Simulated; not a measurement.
Start from this file.

```cif
data_structure
_symmetry_space_group_name_H-M 'P -4 3 m'
_symmetry_Int_Tables_number 215
_cell_length_a 4.4070
_cell_length_b 4.4070
_cell_length_c 4.4070
_cell_angle_alpha 90.000
_cell_angle_beta 90.000
_cell_angle_gamma 90.000
_cell_volume 85.59
loop_
_atom_site_label
_atom_site_type_symbol
_atom_site_symmetry_multiplicity
_atom_site_Wyckoff_symbol
_atom_site_fract_x
_atom_site_fract_y
_atom_site_fract_z
_atom_site_occupancy
Al1 Al 3 c 0.50000 0.50000 0.00000 1
Ga1 Ga 1 a 0.00000 0.00000 0.00000 1
N1 N 4 e 0.74471 0.74471 0.25529 1
```

Summarise the structure in words.

The stoichiometry is Al$_{3}$GaN$_{4}$. It is primitive cubic, space group P-43m (No. 215). Cell content 3 Al, 1 Ga, 4 N; Z = 1. Each Al atom is coordinated by four N in a tetrahedral arrangement at 1.90 Å. Ga is coordinated by four N in a tetrahedral arrangement at 1.95 Å. The neighbours of N are three Al and one Ga in a tetrahedral arrangement (1.90 Å to Al, 1.95 Å to Ga). The bonds build a three-dimensional framework.

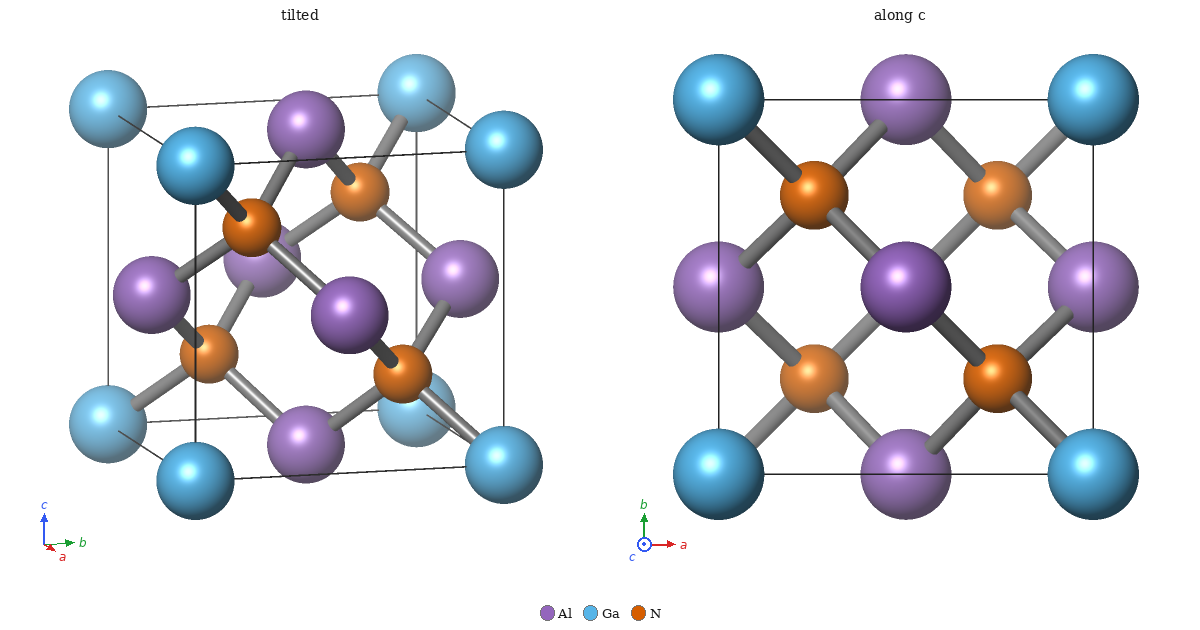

A ball-and-stick rendering, viewed slightly off an axis and along the c axis. One conventional unit cell is framed, with atoms on its boundary repeated. Colours: aluminium purple, gallium blue, nitrogen orange.

The structure comes from a structure listed in the Materials Project. Earlier steps of the study may have refined or changed the cell and positions. It went into a calculation with the program.

A run of the calculation behind this (8 atoms in its input, 2 SCF iterations) needed 9.5 s of wall time on 2 threads of Arm Neoverse V2, with a peak memory of 0.33 GiB. Command: `dft run input.yaml --threads 2 --pin off --max-ram 5120MiB --backend cpu --events-out ev --progress --plain --runs-dir out`. The host was shared with other jobs. The program was a development build.
